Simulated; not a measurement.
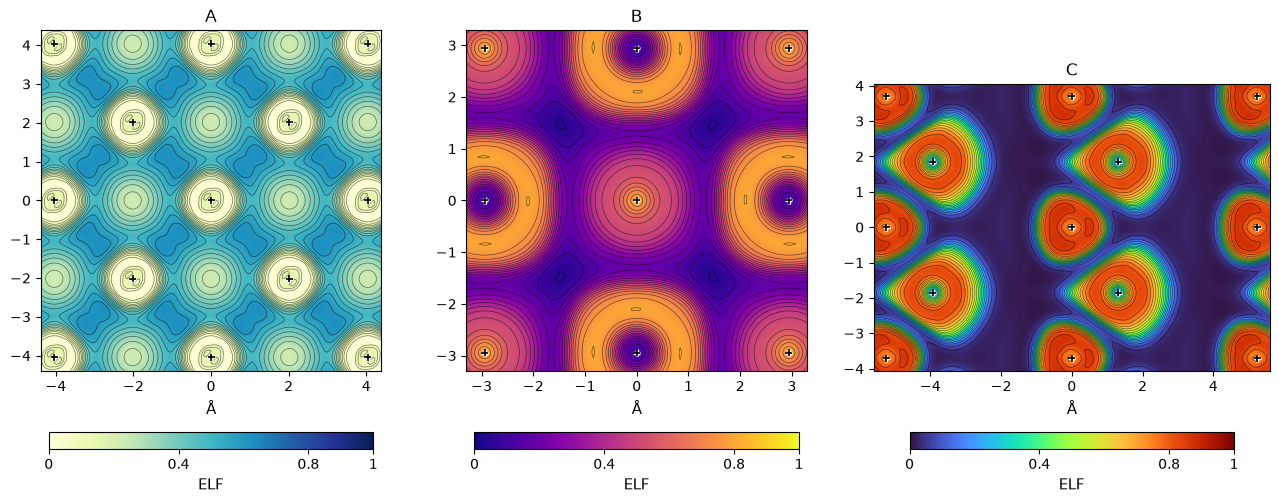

The electron localisation function of 3 systems, each on a plane through atoms (crosses mark nuclei in the plane).

The calculation used DFT, r2SCAN, PAW with the program's default frozen-core files, scalar-relativistic.

System 1: Al, the (100) plane of the conventional cell. Space group Fm-3m; a structure from a database of computed crystals, not necessarily the ambient phase; computed pressure about −3 GPa in this cell; computed without spin polarisation.

System 2: HgSe, the (001) plane of the conventional cell. Space group Fm-3m; a structure from a database of computed crystals, not necessarily the ambient phase; computed pressure about −4 GPa in this cell.

```
Hg Se
1.0
     5.88567    0.00000    0.00000
     0.00000    5.88567    0.00000
     0.00000    0.00000    5.88567
Hg Se
4 4
Direct
  0.00000 0.00000 0.00000
  0.50000 0.50000 0.00000
  0.50000 0.00000 0.50000
  0.00000 0.50000 0.50000
  0.50000 0.00000 0.00000
  0.00000 0.50000 0.00000
  0.00000 0.00000 0.50000
  0.50000 0.50000 0.50000
```

System 3: CaO, the (101) plane of the conventional cell. Space group F-43m.

```yaml
crystal:
  lattice:
    - [5.24366, 0.00000, 0.00000]
    - [0.00000, 0.00000, -5.24366]
    - [0.00000, 5.24366, 0.00000]
  atoms:
    - { symbol: Ca, position: [0.50000, 0.50000, 0.00000] }
    - { symbol: Ca, position: [0.00000, 0.50000, 0.50000] }
    - { symbol: Ca, position: [0.00000, 0.00000, 0.00000] }
    - { symbol: Ca, position: [0.50000, 0.00000, 0.50000] }
    - { symbol: O, position: [0.25000, 0.75000, 0.25000] }
    - { symbol: O, position: [0.75000, 0.75000, 0.75000] }
    - { symbol: O, position: [0.75000, 0.25000, 0.25000] }
    - { symbol: O, position: [0.25000, 0.25000, 0.75000] }
```

**Match each panel to its system.**

Panel A is system 1, Al: the plane holds Al. Al–Al (2.86 Å): the ELF peaks at about 0.65 between the atoms. Panel B is system 2, HgSe: the plane holds Hg and Se. Hg–Se (2.94 Å): the ELF is about 0.25 at the midpoint. Panel C is system 3, CaO: the plane holds Ca and O. Ca–O (2.27 Å): the ELF peaks at about 0.80 in the valence shell of O, 0.6 Å from its nucleus, and drops to about 0.10 between the two atoms (an ionic contact with no shared pair).

Cost: 3 timed runs behind this needed 8.9 to 18 s of wall time each, on one thread (processor not recorded). Launch command: `dft run input.yaml --threads 1 --pin off --max-ram 2048MiB --backend cpu --events-out ev --progress --plain --runs-dir out`. The program was a development build.
